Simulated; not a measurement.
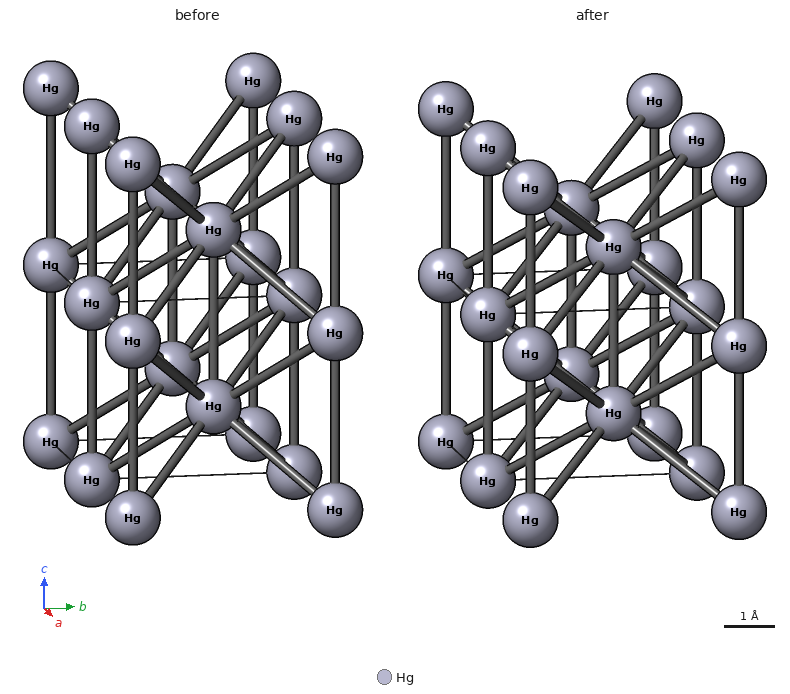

Left: a symmetric starting cell of Hg. Right: the same structure after one change, at the same scale. Style: ball-and-stick. Shown: the conventional cell (2 times the calculation's cell), repeated 2 × 1 × 2 with one cell outlined, slightly off an axis. Lengths and directions refer to the drawn axes.

These are results of DFT PBE, scalar-relativistic, plane waves, PAW, not measurements. Set-up: plane-wave cutoff 420 eV; k-point mesh 16 × 16 × 16; occupations gaussian; smearing width 0.1 eV; no spin polarisation.

> What distinguishes the right structure from the left one?

The cell is strained by −5.9 % along c and +3.1 % across it (volume +0.1 %), the atoms keeping their fractional coordinates. No relaxation follows. The starting cell wasn't computed here and needn't be at equilibrium, so the pressure needn't be due to the change alone.

> How do the computed properties respond?

The pressure is −0.2 GPa (not all of it need come from the change, since the unchanged cell can be under pressure at this level too). The principal stresses (compression positive) are 0.5 GPa along c and −0.5 GPa across it. All forces vanish by symmetry. Near-neighbour distances before and after: Hg–Hg 3.605 → 3.393 Å, Hg–Hg 3.437 → 3.463 Å. The space group stays I4/mmm (No. 139).

Run time: the PBE single point behind this took 2.7 s of wall time on one thread (processor not recorded). The command was `dft run input.yaml --threads 1 --pin off --max-ram 1331MiB --backend cpu --events-out ev --progress --plain --runs-dir out`. The program was a development build.
